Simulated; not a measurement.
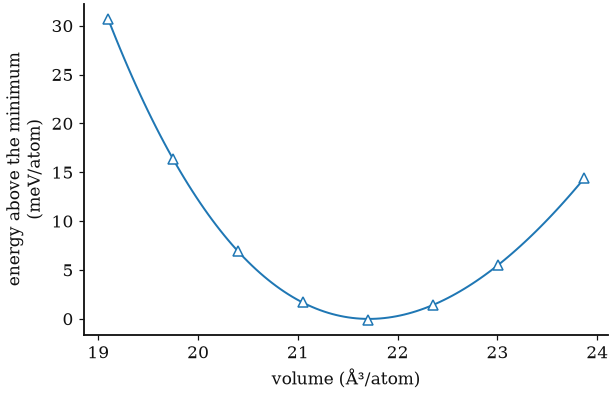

The picture above shows the energy above the minimum against volume.

Computed with an electronic-structure code: third-order Birch-Murnaghan fit to density functional energies at scaled volumes of the given relaxed cell, shape and atoms relaxed at each volume; energies count from the fitted minimum; plane waves with PAW datasets, Γ-centred k mesh. Level: PBEsol, no spin polarisation.

**For which of these solids was it computed?**
A. SiS₂, I-42d (No. 122)
B. Cu₃Sn, Pmmn (No. 59)
C. PbF₄, I4/mmm (No. 139)

A, SiS₂: energy above the minimum from −0.1 meV/atom to 30.7 meV/atom, V0 21.71 Å³/atom, B0 25.2 GPa. The others give: Cu₃Sn, energy above the minimum from 0.0 meV/atom to 102.3 meV/atom, V0 13.84 Å³/atom, B0 125 GPa; PbF₄, energy above the minimum from 0.0 meV/atom to 3.2 meV/atom, V0 15.53 Å³/atom, B0 12.8 GPa.

For PbF₄, limits of the calculation: pressure derivative unusual.

Cost: 21 of the runs behind this (inputs of 5 to 8 atoms) took 8.1 s to 4.2 min of wall time each (median 72 s), on 1 to 4 threads of various AMD EPYC, Arm Neoverse and Intel Xeon processors. The hosts were shared, so the times are rough. The program was a development build.
